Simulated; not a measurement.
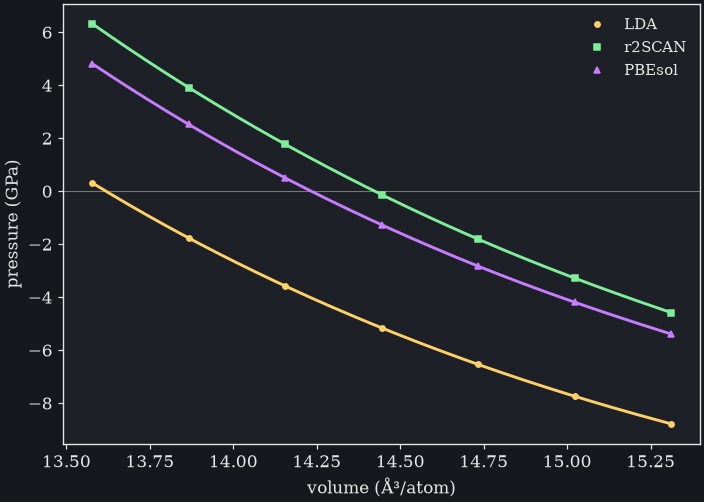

The picture above shows the pressure against volume, with one curve for each functional, for Zn (space group C2/m).

How it was computed, with an electronic-structure code: plane-wave DFT, no spin polarisation; energies at scaled volumes of the given cell, shape and fractions fixed, counted from the fit's minimum, third-order Birch-Murnaghan fit. All runs: no spin polarisation.

k mesh 12×12×4; occupations Fermi–Dirac; smearing width 0.05 eV; potentials built-in PAW.

Settings that differ: LDA: density cutoff 1680 eV, wave cutoff 420 eV; r2SCAN: density cutoff 2000 eV, wave cutoff 500 eV; PBEsol: density cutoff 1680 eV, wave cutoff 420 eV.

The numbers behind the figure:

LDA:
| volume (Å³/atom) | pressure (GPa) |
| --- | --- |
| 13.58 | 0.31 |
| 13.87 | −1.77 |
| 14.16 | −3.58 |
| 14.44 | −5.16 |
| 14.73 | −6.54 |
| 15.02 | −7.74 |
| 15.31 | −8.78 |

r2SCAN:
| volume (Å³/atom) | pressure (GPa) |
| --- | --- |
| 13.58 | 6.32 |
| 13.87 | 3.91 |
| 14.16 | 1.77 |
| 14.44 | −0.13 |
| 14.73 | −1.81 |
| 15.02 | −3.28 |
| 15.31 | −4.58 |

PBEsol:
| volume (Å³/atom) | pressure (GPa) |
| --- | --- |
| 13.58 | 4.81 |
| 13.87 | 2.52 |
| 14.16 | 0.50 |
| 14.44 | −1.27 |
| 14.73 | −2.83 |
| 15.02 | −4.19 |
| 15.31 | −5.39 |

Limits of the calculation: the fit and the printed pressures don't fully agree, or the minimum lies near the end of the range (LDA); shape and atomic fractions are frozen while scaling, which makes layered, chain and framework solids too stiff.

Time and hardware: 24 timed runs behind this (inputs of 3 atoms) took 4.7 to 98 s of wall time each (median 7.5 s), on 1 to 2 threads of Arm Neoverse V1 or Intel Xeon at 2.3 GHz. Among them: LDA single point (7 runs), 5.9 to 7.8 s each on 2 threads; r2SCAN equation of state, 98 s on 2 threads. The times give a sense of scale, and aren't a controlled comparison. The hosts were shared, and the program was a development build.
